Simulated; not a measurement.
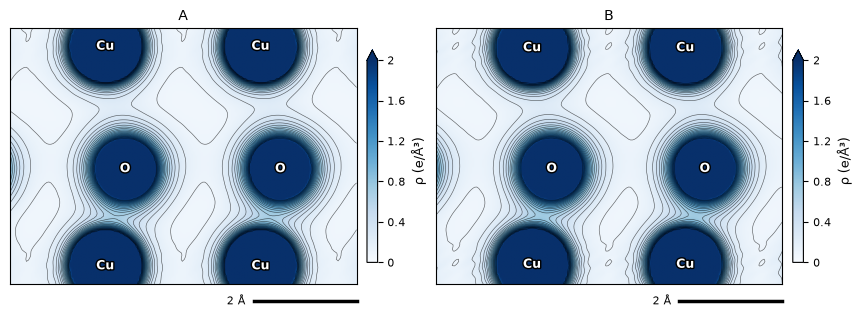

CuO. The valence charge density (pseudo) of two cells that differ in size, on the (11̄0) plane of each (indices in the axes of the calculation cell), at one length scale and on one colour scale: A has 9.7 Å³ an atom and B 9.3.

Theory: Kohn-Sham DFT of a periodic cell, BLYP, built-in PAW.

Core electrons are frozen (PAW), and the valence fields are smoothed inside the atomic spheres.

Question: What does the compression do to the bonding and the properties?

Answer: From the larger cell to the smaller, one Cu–O contact goes from 1.92 to 1.90 Å, and the density at its midpoint from 0.69 to 0.74 e/Å³; the pressure goes from 21 to 31 GPa.

Time and hardware: of two timed runs behind this (BLYP single point; inputs of 2 atoms), the shorter needed 18 s of wall time and the longer 19 s, on 2 threads of Arm Neoverse V1. The hosts were shared, and the program was a development build.
